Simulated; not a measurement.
**Al: a changed input and its effect**

System: Al (P-1, 4 atoms in the cell).
Method of the first run: DFT r2SCAN, scalar-relativistic, plane waves, PAW, no spin polarisation.

The structure derives from a Materials Project entry. Text and figures count atoms from 1; the logs count them from 0 in places.

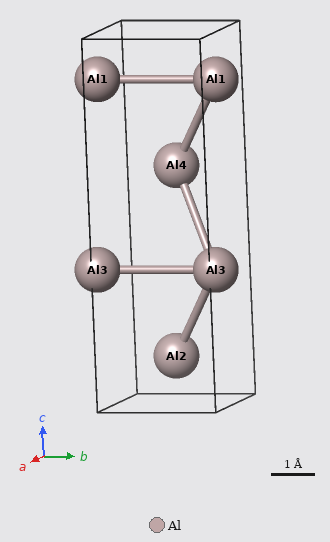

**Figure 1.** The structure as given in the input (ball-and-stick view of the cell of the calculation, seen slightly off an axis; atoms are numbered from 1 in the order of the input). An atom can appear more than once, as a periodic image.

Input file, the first run:
```yaml
crystal:
  lattice:
    - [-1.5943685756, 1.5943685756, -1.5943685756]
    - [-1.5943685756, -1.5943685756, 1.5943685756]
    - [-0.6377474302, 7.0152217325, 5.7397268721]
  atoms:
    - { symbol: Al, position: [-0.35, 0.0, 0.875] }
    - { symbol: Al, position: [0.45, 0.5, 0.125] }
    - { symbol: Al, position: [-0.15, 0.0, 0.375] }
    - { symbol: Al, position: [0.25, 0.5, 0.625] }
basis:
  ecutwfc: 500
kpoints:
  mp_grid: { grid: [22, 22, 7] }
hamiltonian:
  xc: r2scan
scf:
  occupations: { method: gaussian, width: 0.15 }
output:
  forces: true
  stress: true
  eigenvalues: true
  write_density: true
  write_potential: true
  elf: true
  volumetric_format: npy
```

Command:
```bash
dft run input.yaml --threads 2 --pin off --max-ram 5120MiB --backend cpu --events-out ev --progress --plain --runs-dir out
```

Hardware: 2 threads of Arm Neoverse V2, 24 GiB of memory available, shared host.

Output, shortened to warnings, some set-up lines, iterations and results (the first run):
```
Basis set: ecut = 500 eV, 1619 PW (Γ), exchange–correlation on 96×96×288 points (64 copies of the dense FFT grid, shifted against one another)
Symmetry: 2 space group operations
k-points: 1696 of 3388
Initial density: superposition of atomic densities (neutral atoms: chi_scale 0, normalization atom), corrected by the library's trained network
[...]
SCF iter   1: F=—  HF=-2161.122228 eV  |F-HF|=—  |Δ(HF+E_count)|=         —  Δρ=4.01e-3  dr2=1.22e-2  dr2_τ=1.78e-2  ethr=1.77e-3  ⟨swp⟩=6.1  Hψ=133948  notcnv=0
SCF iter   2: F=—  HF=-2161.151232 eV  |F-HF|=—  |Δ(HF+E_count)|=   2.90e-2  Δρ=3.44e-3  dr2=8.76e-3  dr2_τ=1.92e-5  ethr=1.01e-4  ⟨swp⟩=2.0  Hψ=40751  notcnv=0  defer=1
SCF iter   3: F=—  HF=-2161.149883 eV  |F-HF|=—  |Δ(HF+E_count)|=   1.35e-3  Δρ=8.74e-4  dr2=7.35e-3  dr2_τ=9.23e-6  ethr=7.30e-5  ⟨swp⟩=1.4  Hψ=18129  notcnv=0  defer=1
SCF iter   4: F=—  HF=-2161.150397 eV  |F-HF|=—  |Δ(HF+E_count)|=   5.14e-4  Δρ=1.48e-3  dr2=1.39e-2  dr2_τ=1.30e-5  ethr=6.12e-5  ⟨swp⟩=1.8  Hψ=20015  notcnv=0  defer=1
SCF iter   5: F=—  HF=-2161.149197 eV  |F-HF|=—  |Δ(HF+E_count)|=   1.20e-3  Δρ=3.11e-4  dr2=7.89e-4  dr2_τ=4.88e-7  ethr=6.12e-5  ⟨swp⟩=1.4  Hψ=17969  notcnv=0  defer=1
SCF iter   6: F=—  HF=-2161.149141 eV  |F-HF|=—  |Δ(HF+E_count)|=   5.68e-5  Δρ=5.82e-5  dr2=1.06e-5  dr2_τ=5.35e-8  ethr=6.57e-6  ⟨swp⟩=1.3  Hψ=17774  notcnv=0  defer=1
SCF iter   7: F=—  HF=-2161.149141 eV  |F-HF|=—  |Δ(HF+E_count)|=   1.87e-7  Δρ=3.01e-5  dr2=5.19e-7  dr2_τ=2.67e-9  ethr=8.82e-8  ⟨swp⟩=1.9  Hψ=20160  notcnv=0  defer=13
SCF iter   8: F=-2161.149141 eV  HF=-2161.149141 eV  |F-HF|=1.12e-8  |Δ(HF+E_count)|=   1.46e-7  Δρ=1.10e-5  dr2=7.24e-8  dr2_τ=2.36e-10  ethr=8.33e-10  ⟨swp⟩=8.9  Hψ=116694  …
SCF 1 converged in 8 iterations: F = -2161.149141 eV  dr2 = 7.24e-8
SCF converged after 8 iterations
Free energy (F): -2161.149141 eV
Harris-Foulkes:  -2161.149141 eV  (|F-HF|=1.12e-8)
Internal energy: -2161.132070 eV  (E = F + TS)
E sigma→0 (E₀):  -2161.140605 eV
Entropy (-TS):   -0.017071 eV (-4.268 meV/atom)
Fermi energy:    8.144785 eV
--- Per-component energies (eV) ---
  E_band       = 40.761683
  E_kinetic    = 93.033510
  E_local      = 41.475994  (includes V_loc(G=0)·N_el)
  E_nonlocal   = 39.160875
  E_hartree    = 0.466051
  E_xc         = -147.174187
  E_vxc        = -125.122945  (∫ρ·V_xc dr)
  E_paw        = -1892.484547  (= ΣΔE_a)
  E_vpaw       = -13.701045  (= ΣTr[D̂ρ^β])
  E_aug_tail   = -0.000003  (compensation charges beyond the density's cutoff)
  E_vtau       = 4.983145  (kinetic-family band-sum trace: ∫τ·v_τ [+ j·A + Jᵃ·Aᵃ] dr)
  E_ewald      = -295.369329
  E_core_change = -0.240432  (= ΣΔE_core)
  E_smearing   = -0.017071  (= −TS)
  E_closure    = 0.000000  (closes the sum)
  Σ components = -2161.149141   (vs F -2161.149141, Δ=0.00e0)
--- Forces (eV/Å), atoms counted from 1 ---
  atom   1  Al    -0.19366251    -0.37537123    -0.25893424
  atom   2  Al     0.19366251     0.37537123     0.25893424
  atom   3  Al    -0.00532893    -0.00747500    -0.02349366
  atom   4  Al     0.00532893     0.00747500     0.02349366
  max |Σ_I F_I| component: 0.00e0 eV/Å
--- Stress (GPa, compression-positive) ---
       -1.141752       0.837129       0.529095
        0.837129       2.736964       0.212705
        0.529095       0.212705       1.846262
  P = ⅓ Tr σ = 1.1472 GPa (11.472 kbar)
```

The input of the second run differs as follows (lines with − go, lines with + come):
```diff
-    - [-0.6377474302, 7.0152217325, 5.7397268721]
+    - [-0.1594368576, 6.5369111599, 6.2180374447]
-    - { symbol: Al, position: [-0.35, 0.0, 0.875] }
-    - { symbol: Al, position: [0.45, 0.5, 0.125] }
-    - { symbol: Al, position: [-0.15, 0.0, 0.375] }
-    - { symbol: Al, position: [0.25, 0.5, 0.625] }
+    - { symbol: Al, position: [-0.0875, 0.0, 0.875] }
+    - { symbol: Al, position: [0.4875, 0.5, 0.125] }
+    - { symbol: Al, position: [-0.0375, 0.0, 0.375] }
+    - { symbol: Al, position: [0.4375, 0.5, 0.625] }
```

How does the second run compare with the first run?

With the same functional and potentials, the second run lies 11.9 meV per atom lower. The pressure goes from 1.15 to 0.09 GPa. The largest force goes from 0.495 to 0.213 eV/Å. The number of SCF iterations is the same. The plane waves at Γ go from 1619 to 1621.

Output, shortened to warnings, some set-up lines, iterations and results (the second run):
```
Basis set: ecut = 500 eV, 1621 PW (Γ), exchange–correlation on 96×96×288 points (64 copies of the dense FFT grid, shifted against one another)
Symmetry: 2 space group operations
k-points: 1696 of 3388
Initial density: superposition of atomic densities (neutral atoms: chi_scale 0, normalization atom), corrected by the library's trained network
[...]
SCF iter   1: F=—  HF=-2161.171066 eV  |F-HF|=—  |Δ(HF+E_count)|=         —  Δρ=4.05e-3  dr2=1.20e-2  dr2_τ=1.71e-2  ethr=1.77e-3  ⟨swp⟩=7.6  Hψ=313423  notcnv=0  defer=105
SCF iter   2: F=—  HF=-2161.198963 eV  |F-HF|=—  |Δ(HF+E_count)|=   2.79e-2  Δρ=3.51e-3  dr2=8.95e-3  dr2_τ=1.98e-5  ethr=1.00e-4  ⟨swp⟩=2.0  Hψ=47371  notcnv=0  defer=169
SCF iter   3: F=—  HF=-2161.196685 eV  |F-HF|=—  |Δ(HF+E_count)|=   2.28e-3  Δρ=4.54e-4  dr2=1.03e-3  dr2_τ=5.24e-6  ethr=7.46e-5  ⟨swp⟩=1.0  Hψ=20041  notcnv=0  defer=169
SCF iter   4: F=—  HF=-2161.197970 eV  |F-HF|=—  |Δ(HF+E_count)|=   1.29e-3  Δρ=1.15e-3  dr2=1.39e-2  dr2_τ=1.09e-5  ethr=8.60e-6  ⟨swp⟩=1.8  Hψ=22877  notcnv=0  defer=169  …
SCF iter   5: F=—  HF=-2161.196594 eV  |F-HF|=—  |Δ(HF+E_count)|=   1.38e-3  Δρ=2.15e-4  dr2=2.47e-5  dr2_τ=1.09e-6  ethr=8.60e-6  ⟨swp⟩=1.7  Hψ=22381  notcnv=0  defer=169
SCF iter   6: F=—  HF=-2161.196586 eV  |F-HF|=—  |Δ(HF+E_count)|=   7.87e-6  Δρ=1.15e-4  dr2=8.38e-6  dr2_τ=1.35e-8  ethr=2.06e-7  ⟨swp⟩=2.6  Hψ=32178  notcnv=0  defer=226
SCF iter   7: F=—  HF=-2161.196586 eV  |F-HF|=—  |Δ(HF+E_count)|=   2.13e-7  Δρ=4.36e-5  dr2=1.20e-6  dr2_τ=2.05e-9  ethr=6.99e-8  ⟨swp⟩=1.0  Hψ=20091  notcnv=0  defer=227
SCF iter   8: F=-2161.196586 eV  HF=-2161.196586 eV  |F-HF|=2.15e-9  |Δ(HF+E_count)|=   3.54e-8  Δρ=1.11e-5  dr2=7.68e-8  dr2_τ=1.57e-10  ethr=8.33e-10  ⟨swp⟩=9.7  Hψ=147414  …
SCF 1 converged in 8 iterations: F = -2161.196586 eV  dr2 = 7.68e-8
SCF converged after 8 iterations
Free energy (F): -2161.196586 eV
Harris-Foulkes:  -2161.196586 eV  (|F-HF|=2.15e-9)
Internal energy: -2161.179991 eV  (E = F + TS)
E sigma→0 (E₀):  -2161.188289 eV
Entropy (-TS):   -0.016595 eV (-4.149 meV/atom)
Fermi energy:    8.177969 eV
--- Per-component energies (eV) ---
  E_band       = 40.994680
  E_kinetic    = 92.695253
  E_local      = 42.311499  (includes V_loc(G=0)·N_el)
  E_nonlocal   = 38.925380
  E_hartree    = 0.344912
  E_xc         = -147.099598
  E_vxc        = -125.019730  (∫ρ·V_xc dr)
  E_paw        = -1892.352209  (= ΣΔE_a)
  E_vpaw       = -13.579671  (= ΣTr[D̂ρ^β])
  E_aug_tail   = -0.000003  (compensation charges beyond the density's cutoff)
  E_vtau       = 4.972030  (kinetic-family band-sum trace: ∫τ·v_τ [+ j·A + Jᵃ·Aᵃ] dr)
  E_ewald      = -295.764794
  E_core_change = -0.240432  (= ΣΔE_core)
  E_smearing   = -0.016595  (= −TS)
  E_closure    = 0.000000  (closes the sum)
  Σ components = -2161.196586   (vs F -2161.196586, Δ=0.00e0)
--- Forces (eV/Å), atoms counted from 1 ---
  atom   1  Al    -0.19052395    -0.09092710     0.02529113
  atom   2  Al     0.19052395     0.09092710    -0.02529113
  atom   3  Al    -0.00848877     0.00839837    -0.01138518
  atom   4  Al     0.00848877    -0.00839837     0.01138518
  max |Σ_I F_I| component: 0.00e0 eV/Å
--- Stress (GPa, compression-positive) ---
       -0.149643       0.644537       0.618019
        0.644537       0.587118       0.108405
        0.618019       0.108405      -0.158402
  P = ⅓ Tr σ = 0.0930 GPa (0.930 kbar)
```

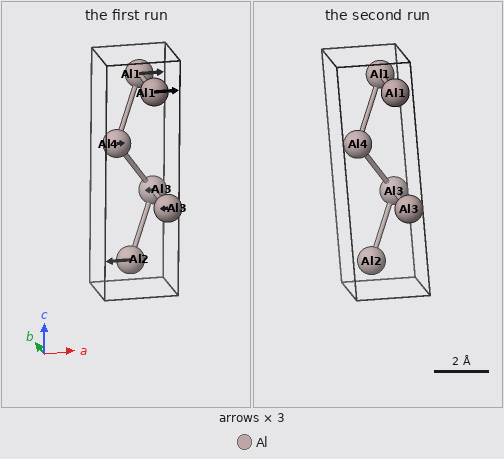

**Figure 2.** The two input geometries at one scale (ball-and-stick view of the cell of the calculation, seen slightly off an axis). The black arrows on the first give the shifts of the atoms relative to the cell, with their mean removed, magnified 3 times. The largest moves relative to the cell, 0.31 Å, are those of Al1 and Al2. (The mean shift of all atoms is removed.) The drawn cell changes at constant volume: a = b stay at 2.762 Å, c 9.087 → 9.023 Å (−0.7 %), α 92.3° → 90.6°, β 83.0° → 88.2°. Among the contacts that change: Al1–Al2 3.298 → 2.865 Å.

The two runs side by side:

```tsv
quantity	the first run	the second run
outcome	converged	converged
free energy per atom (eV)	−540.2873	−540.2991
energy per atom, smearing taken to zero (eV)	−540.2852	−540.2971
gap on the mesh (eV)	0.00	0.00
pressure (GPa)	1.15	0.09
largest force (eV/Å)	0.495	0.213
SCF iterations	8	8
irreducible k-points	1696	1696
plane waves at Γ	1619	1621
wall time (shared host)	84 s	2 min
```
